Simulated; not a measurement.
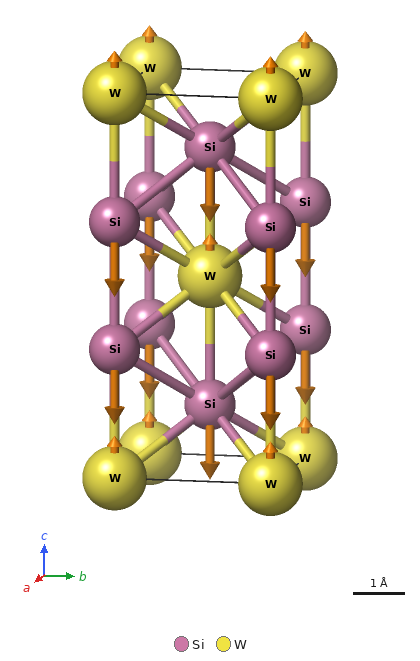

Phonons of crystalline Si2W relaxed at 3 GPa, space group I4/mmm (No. 139), at the zone centre. The optical levels lie at 271 (×2), 314, 349 (×2), 455 cm⁻¹. One mode is drawn. The orange arrows are the displacements of the atoms (eigenvector over the root of the mass), of arbitrary overall length and sign. The picture is a ball-and-stick view of the conventional cell (2 times the calculation's cell), seen from a free direction. Lengths and directions refer to the drawn axes.

Method: DFT LDA, scalar-relativistic, plane waves, PAW. Settings: plane-wave cutoff 420 eV; k-point mesh 18 × 18 × 18; occupations fermi dirac; smearing width 0.15 eV; target pressure 3 GPa; no spin polarisation.

The frequencies depend somewhat on the k-mesh and the smearing.

> Which of these frequencies is the drawn mode's?

The level at 314 cm⁻¹. This is the A₂u mode, optical level 2 of 4, counted from below, infrared-active by symmetry. The Si sublattice moves against the W sublattice, along c; it stretches short Si–W bonds (2.59 Å); the kinetic energy is shared as Si 77 %, W 23 %. In this calculation the crystal has no gap, so free carriers would screen its infrared response.

The LDA phonon run behind this needed 4.5 min of wall time on one thread of Intel Xeon Platinum 8259CL (Skylake/Cascade Lake), with a peak memory of 1.8 GiB. The command was `dft run input.yaml --threads 1 --pin off --max-ram 3072MiB --backend cpu --events-out ev --progress --plain --runs-dir out`. The host was shared, and the program was a development build.
